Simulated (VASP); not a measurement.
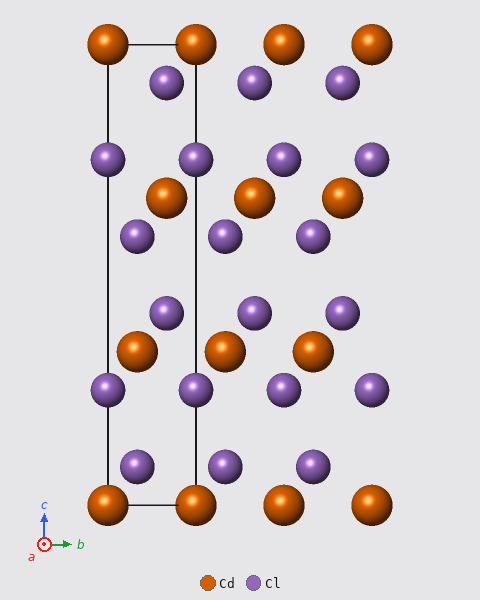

The picture looks along a close-packed row of the hexagonal mesh; c points upwards. Every atom sits on one of the three columns of the mesh; call them A, B, C in the order in which they first turn up. The sequence starts with the first layer at or above the cell's origin.

CdCl2 (space group R-3m, No. 166): an entry of the Crystallography Open Database, as set up for an electronic-structure calculation.

Question: Give the sequence of layers in one repeat, with element and column.

Answer: Cd(A) – Cl(B) – Cl(A) – Cd(B) – Cl(C) – Cl(B) – Cd(C) – Cl(A) – Cl(C) (nine layers in 17.46 Å).

Question: How are the Cl layers alone stacked?

Answer: Cl layers alone: BACBAC, the cubic close-packed type.

Question: Which positions between or in the Cl layers do the other atoms fill?

Answer: Cd: three octahedral sites (per hexagonal cell). Three of the six gaps between Cl layers are empty, 2.91 Å wide.

Question: What short polytype symbol fits?

Answer: Polytype symbol 3R, the symbol of a layered MX2 polytype (number of slabs in the repeat and lattice).

Time and hardware: the PBE single point behind this (3 atoms in its input) needed 4.3 min on one MPI rank of Intel Xeon Platinum 8375C (Ice Lake). The command was `mpirun -np 1 vasp_std > vasp.out`. The host was shared with other jobs.
